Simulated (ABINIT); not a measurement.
Electronic-structure run, with input and output: Au (part 4 of 4)

Au (1 atom in the cell); Kohn-Sham DFT of a periodic cell, SCAN, JTH PAW PBE v2.0, no spin polarisation (ABINIT 10.8.3); cutoff 653.07 eV, 11×11×11 k-mesh, fermi-dirac of 0.05 eV. The structure derives from a Materials Project entry.

Geometry of the input (Å; fractional positions):
```
-1.6573  1.6573  1.6573
1.6573  -1.6573  1.6573
1.6573  1.6573  -1.6573
Au 0.0000  0.0000  0.0000
```

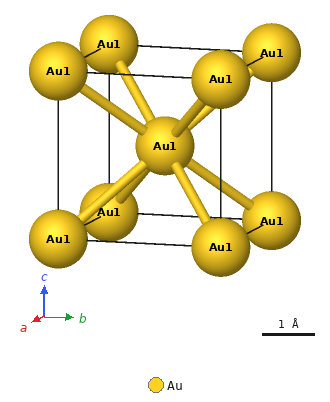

**Figure 1.** The structure (ball-and-stick view of the cell 2 times as large as that of the calculation, set on its symmetry axes, seen slightly off an axis; atoms are numbered from 1 in the order of the input). An atom can appear more than once, as a periodic image.

## Summary

```csv
quantity,value
outcome,converged
space group (tolerance 0.01 Å),Im-3m (229)
electrons treated,11
free energy,382.7402 eV
Fermi energy,6.383 eV
gap on the k-point mesh,none (metallic)
pressure,−7.15 GPa
largest force (length of the vector),under 0.001 eV/Å
wall time,2.1 min
peak memory,0.11 GiB
```

## Remarks

Spin–orbit coupling is left out, which matters for Au. The cell is under a tension of 7.1 GPa at this level, so it is not at its volume of zero pressure.

Hardware: one thread of Arm Neoverse V1. The host was shared with other jobs.
